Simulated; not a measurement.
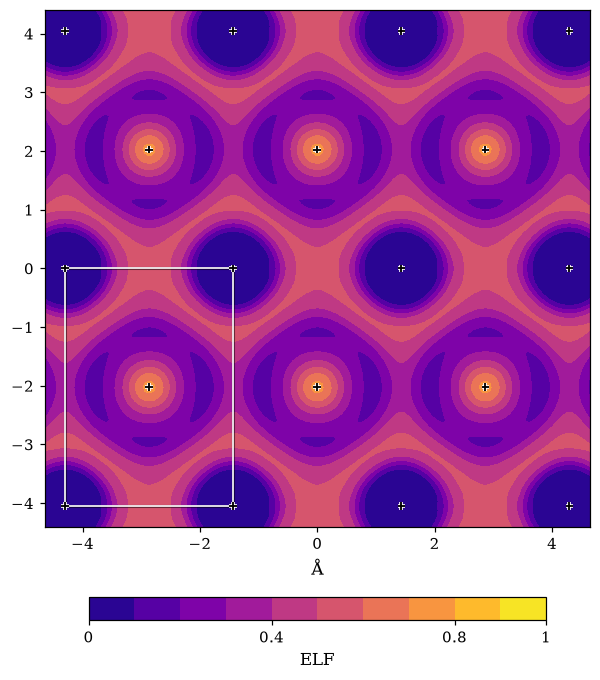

The ELF on a plane through atoms (crosses mark nuclei in the plane).

All numbers below come from DFT r2SCAN, scalar-relativistic, plane waves, PAW.

Candidates:
A. Rh, a = 3.80 Å, b = 3.80 Å, c = 3.80 Å, α = 90.00°, β = 90.00°, γ = 90.00°. Space group Fm-3m; a cell that goes back to a database of computed crystals (as listed there, or changed since), not necessarily the ambient phase; computed without spin polarisation.
B. AlNi, a = 2.86 Å, b = 2.86 Å, c = 2.86 Å, α = 90.00°, β = 90.00°, γ = 90.00°. Space group Pm-3m; a cell that goes back to a database of computed crystals (as listed there, or changed since), not necessarily the ambient phase; computed without spin polarisation.
C. Pt, a = 3.94 Å, b = 3.94 Å, c = 3.94 Å, α = 90.00°, β = 90.00°, γ = 90.00°. Space group Fm-3m; a cell that goes back to a database of computed crystals (as listed there, or changed since), not necessarily the ambient phase.

Q: Which system is this?

A: Candidate B: AlNi on the (11̄0) plane of the conventional cell, which holds Al and Ni. Al–Ni (2.48 Å): the ELF is about 0.40 at the midpoint.

Time and hardware: 3 timed runs behind this (r2SCAN cell relaxation) took 5.7 to 15 s of wall time each, on 8 threads of AMD EPYC (Zen 3) or Intel Xeon at 2.7 GHz. Launch command: `dft run input.yaml --threads 8 --pin off --max-ram 20480MiB --backend cpu --events-out ev --progress --plain --runs-dir out`. The hosts were shared, so the times are rough. The program was a development build.
